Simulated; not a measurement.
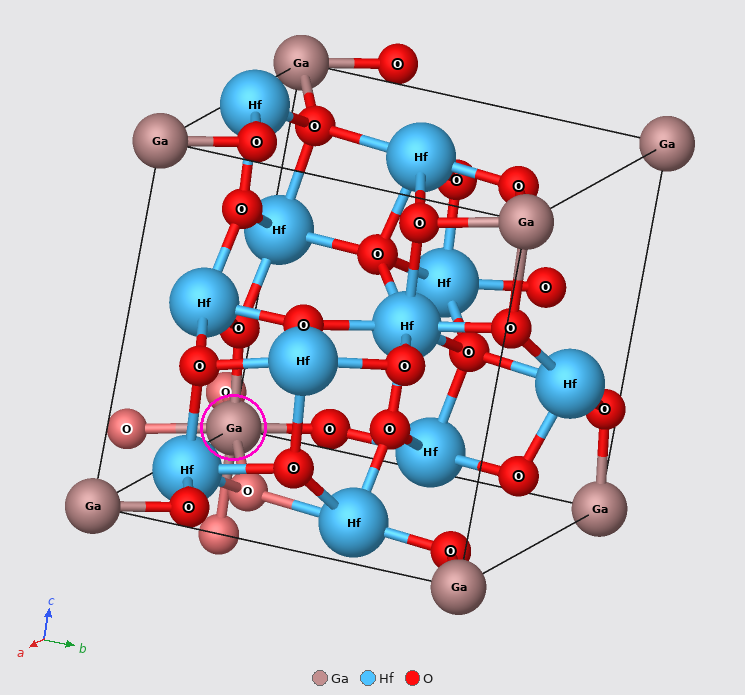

Ball-and-stick drawing of the structure, looking slightly off an axis. The outline marks the simulation cell. The neighbours of the ringed atom that lie outside the box are added in fainter colours.

Lattice: a = 6.691 Å, b = 7.264 Å, c = 7.264 Å, α = 90.91°, β = 116.23°, γ = 116.23°.

Bond cut-offs: Ga–O up to 2.44 Å, Hf–O up to 2.63 Å (cut-off distances).

The composition is Hf7GaO16.

Give the coordination environment of Hf.

Each Hf has seven O at about 2.0 to 2.4 Å. Some metal-metal contacts may not be counted.

Which atom does the ring mark, and what are its neighbours?

It is the only gallium atom in the cell, bonded to six O at about 1.9 to 2.2 Å.

What kind of network do the bonds form?

The bonds build a three-dimensional framework.

It goes back to a structure listed in the Materials Project, repeated into a supercell with a point defect put in. The atoms were relaxed in a fixed cell with DFT PBEsol, scalar-relativistic, plane waves, PAW.

Time and hardware: the PBEsol relaxation behind this (24 atoms in its input) took 1.9 min of wall time on 8 threads of Arm Neoverse V2, with a peak memory of 2 GiB. The host was shared, so the time is rough. The program was a development build.
